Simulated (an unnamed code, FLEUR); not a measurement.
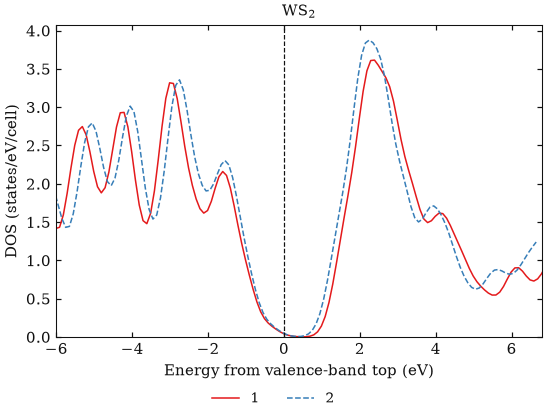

Total densities of states of WS₂, space group R3m, 3 atoms in the primitive cell (a = 3.158 Å, c = 18.490 Å (hexagonal axes)), by two methods on the same cell. The DOS curves are built from the levels of the k mesh with Gaussians 0.55 eV wide, which also blur the band edges; ripples of that width can come from the mesh. Each is counted from its own valence-band top.

Q: Which curve is which? The methods: LDA (unnamed-code LAPW), r2SCAN (FLEUR).

A: 1 is r2SCAN (FLEUR); 2 is LDA (unnamed-code LAPW). r2SCAN (FLEUR) gives a gap of 1.12 eV and LDA (unnamed-code LAPW) gives a gap of 0.99 eV.

Settings. r2SCAN (FLEUR): all-electron, no spin polarisation, no spin-orbit coupling, 10×10×10 k mesh, Fermi-Dirac smearing of 0.05 eV (FLEUR MaX-R8.1 (later development tree)). LDA (unnamed-code LAPW): all-electron LAPW, no spin polarisation, no spin-orbit coupling, 10×10×10 k mesh, Fermi-Dirac smearing of 0.05 eV (unnamed code).

Gaps are the smallest over all k points computed. The two runs differ in program as well. Spin-orbit coupling is left out, which matters for W. LDA, GGA and most meta-GGA functionals understate gaps. r2SCAN (FLEUR): the meta-GGA is that of a development version, with a GGA for the radial functions and cores and without core tails.

Cost: one of the runs behind this, the LDA band structure (3 atoms in its input), needed 53 s on 2 threads of Arm Neoverse V2, with a peak memory of 0.57 GiB. Launch command: `dft run input.yaml --threads 2 --pin off --max-ram 8192MiB --backend cpu --events-out ev --progress --plain --runs-dir out`. The host was shared, so the time is rough. The unnamed code was a development build.
